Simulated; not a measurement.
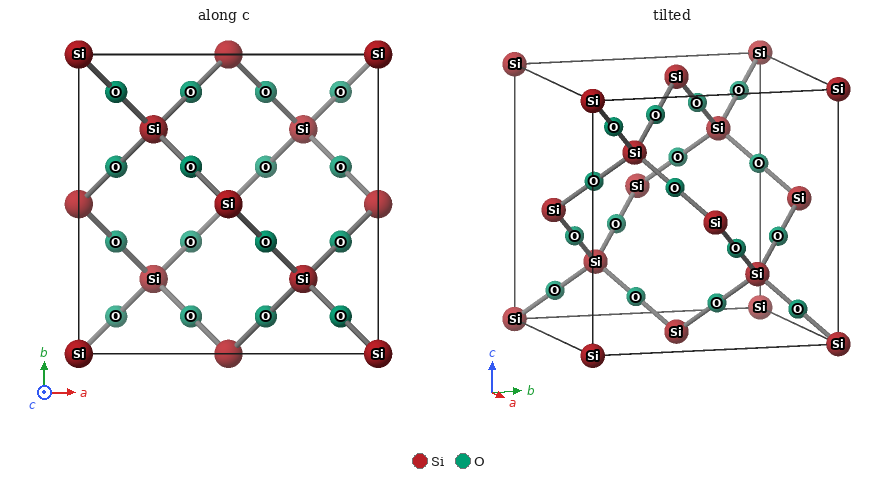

Figure: ball-and-stick view along the c axis and slightly off an axis. The conventional unit cell is outlined; an atom on or near a face, edge or corner is repeated at each equivalent position.

SiO₂, space group Fd-3m (No. 227), a = 7.13 Å, b = 7.13 Å, c = 7.13 Å, α = 90.00°, β = 90.00°, γ = 90.00°.

Setup: DFT PBE, scalar-relativistic, plane waves, PAW; wavefunction cutoff 420 eV, k-points about 0.25 Å⁻¹ apart, Gaussian smearing of 0.02 eV, no spin polarisation.

**What does the calculation say: metal or gapped?**

An insulator at this level, with a gap of 5.68 eV on the k-mesh (the true edges may lie between mesh points, so the gap can be somewhat smaller).

**What pressure does the calculation give for this cell?**

The computed pressure is 25.3 GPa (compressed: it would expand).

The structure comes from a structure as deposited in the Crystallography Open Database. The cell was then strained or its atoms displaced on purpose. It went into a calculation with the program.

At this level of theory the cell isn't at rest (compressed, at 25 GPa), so its distances can differ from those at equilibrium, the more so the softer the solid.

Cost: the PBE single point behind this (6 atoms in its input) took 1.4 s on one thread (processor not recorded). The command was `dft run input.yaml --threads 1 --pin off --max-ram 1331MiB --backend cpu --events-out ev --progress --plain --runs-dir out`. The program was a development build.
